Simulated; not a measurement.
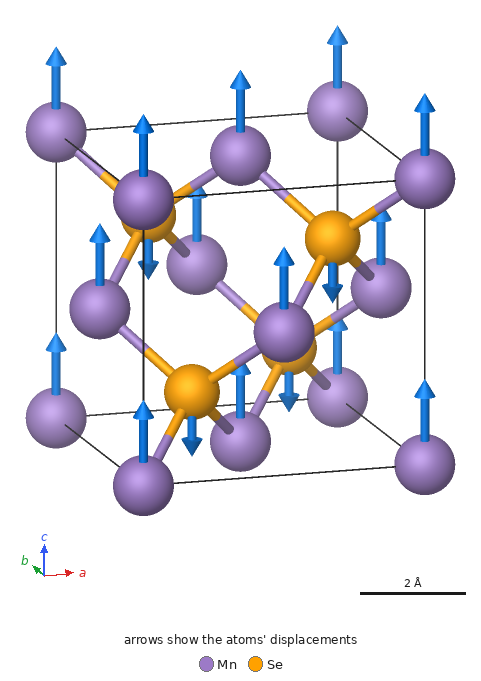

One vibrational mode of crystalline MnSe at the zone centre. The blue arrows give the relative displacements of the atoms. Style: ball-and-stick. Shown: the conventional cell (4 times the calculation's cell), slightly off an axis. Lengths and directions refer to the drawn axes.

Level of theory: DFT LDA, scalar-relativistic, plane waves, PAW. Settings: plane-wave cutoff 420 eV; k-point mesh 14 × 14 × 14; occupations gaussian; smearing width 0.2 eV; collinear spin.

The frequencies depend somewhat on the k-mesh and the smearing.

Give the symmetry, activity and frequency of this mode.

This is the T₂ mode (triply degenerate; one member of the set is drawn) at 236 cm⁻¹, the only optical level, infrared- and Raman-active by symmetry. The Mn sublattice moves against the Se sublattice, along c; the kinetic energy is shared as Mn 59 %, Se 41 %. In this calculation the crystal has no gap, so free carriers would screen its infrared response.

A run of the LDA phonon calculation behind this took 50 s on one thread of AMD EPYC 9R45 (Zen 5), with a peak memory of 1.3 GiB. The host was shared, so the time is rough. The program was a development build.
